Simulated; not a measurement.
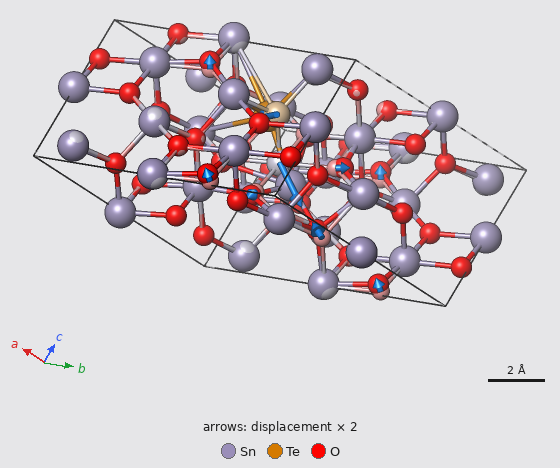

A relaxation of a defect cell of composition Sn$_{16}$TeO$_{31}$. The starting structure is drawn faded, the final one solid; blue arrows show the displacements, 2 times their true length.

The picture is a ball-and-stick view of the cell of the calculation (origin shifted), seen from a free direction.

Case: Te on a O site (g), charge +0, atoms relaxed at the host's cell.

All numbers below come from an electronic-structure code, DFT PBE, scalar-relativistic, plane waves, PAW. Settings: plane-wave cutoff 420 eV; k-point mesh 2 × 2 × 2; occupations gaussian; smearing width 0.01 eV; mesh shifted by (0.5, 0.5, 0.5); no spin polarisation; atoms relaxed in a fixed cell; force threshold 0.025 eV/Å; at most 45 steps.

Question: What happened in the run?

Answer: After 16 accepted moves (17 points after the start) the energy has fallen by 10.925 eV per cell of the calculation. Largest force component: 15 eV/Å at the start, 0.0095 eV/Å at the end. 1 step only repeated the SCF at the same geometry. The largest move is that of a Sn atom, 1.00 Å along [−2 1 −3]. By element the largest moves are Sn 1.00 Å, Te 0.88 Å, O 0.42 Å. The cell doesn't change. Among the contacts that change: O–Sn 3.660 → 2.257 Å, Sn–Te 4.318 → 3.516 Å, O–Sn 2.089 → 2.832 Å, O–Te 2.641 → 3.307 Å. New near contacts form, among them: O–Sn (3.66 → 2.26 Å). Among the angles between lasting bonds that change: Te–Sn–O 180.0° → 114.9°, O–Sn–O 101.6° → 134.8°, Sn–O–Sn 129.2° → 103.5°. Cost: 3.5 min on 4 threads of AMD EPYC 9R45 96-Core Processor (Zen 5) (shared host), peak memory 3.2 GiB.
